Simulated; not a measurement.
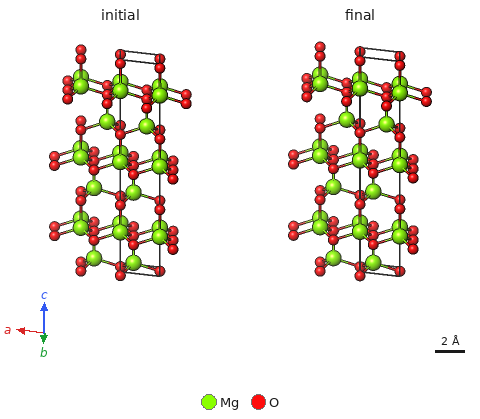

The structure of solid MgO (set up in Cm) before (left) and after (right) a relaxation, at one scale.

A ball-and-stick model of the cell of the calculation, reduced to other axes, repeated 2 × 1 × 1 with one cell outlined, seen from a free direction. Lengths and directions refer to the drawn axes.

Computed with DFT PBE, scalar-relativistic, plane waves, PAW.

Input file:
```yaml
crystal:
  lattice:
    - [2.82295918, -1.62886691, 0.0]
    - [2.82295918, 1.62886691, 0.0]
    - [-0.00493765, 0.0, 15.46054173]
  atoms:
    - { symbol: Mg, position: [0.33307219, 0.33307219, 0.64800021] }
    - { symbol: Mg, position: [0.33341479, 0.33341479, 0.97920186] }
    - { symbol: Mg, position: [4.8e-07, 4.8e-07, 0.81377536] }
    - { symbol: Mg, position: [0.99881263, 0.99881263, 0.48210472] }
    - { symbol: Mg, position: [0.00116271, 0.00116271, 0.14743209] }
    - { symbol: Mg, position: [0.66676134, 0.66676134, 0.31389457] }
    - { symbol: O, position: [0.33329153, 0.33329153, 0.85160773] }
    - { symbol: O, position: [0.33230001, 0.33230001, 0.52041924] }
    - { symbol: O, position: [0.00027639, 0.00027639, 0.01841396] }
    - { symbol: O, position: [0.99989633, 0.99989633, 0.68599918] }
    - { symbol: O, position: [0.99997574, 0.99997574, 0.35310817] }
    - { symbol: O, position: [0.66774651, 0.66774651, 0.18607187] }
basis:
  ecutwfc: 420
kpoints:
  mp_grid: { grid: [8, 8, 2] }
hamiltonian:
  xc: pbe
scf:
  occupations: { method: gaussian, width: 0.02 }
output:
  forces: true
  stress: true
  eigenvalues: true
  write_density: true
  write_potential: true
  elf: true
  volumetric_format: npy
relax:
  adjacent_minimum: "off"
  f_tol: 0.01
  max_steps: 80
  cell: { stress_tol: 0.05 }
```

Command:
```bash
dft run input.yaml --threads 1 --pin off --max-ram 2560MiB --backend cpu --events-out ev --progress --plain --runs-dir out
```

### Describe what moved and what it gained.

Over 4 accepted moves (6 points after the start) the energy falls by 4.5 meV per atom. The largest force component goes from 0.04 to 0.0013 eV/Å. Pressure: 3.85 GPa at the start and 0.01 GPa at the end. The SCF was repeated twice at an unchanged geometry on a basis and grid sized afresh for the cell, which shifted the energy by 1.3 meV per atom at most. The atom that moves furthest relative to the cell is Mg4 (0.009 Å in a general direction near [−1 −3 1]). Largest moves by element: Mg 0.009 Å, O 0.006 Å. Cell: a 3.258 → 3.289 Å (+0.9 %), b 3.259 → 3.289 Å (+0.9 %), c 15.461 → 15.671 Å (+1.4 %). Volume +3.2 %. Among the contacts that change: Mg1–O8 1.972 → 1.996 Å, Mg4–O11 1.994 → 2.016 Å, Mg1–O10 1.971 → 1.991 Å, Mg2–O9 1.977 → 1.997 Å. Within 0.06 Å the space group is P3m1 at the start and P3m1 at the end; at a tighter tolerance it can be lower.

The PBE cell relaxation behind this (12 atoms in its input) needed 3.4 min of wall time on one thread of Arm Neoverse V2, with a peak memory of 0.52 GiB. The host was shared, and the program was a development build.
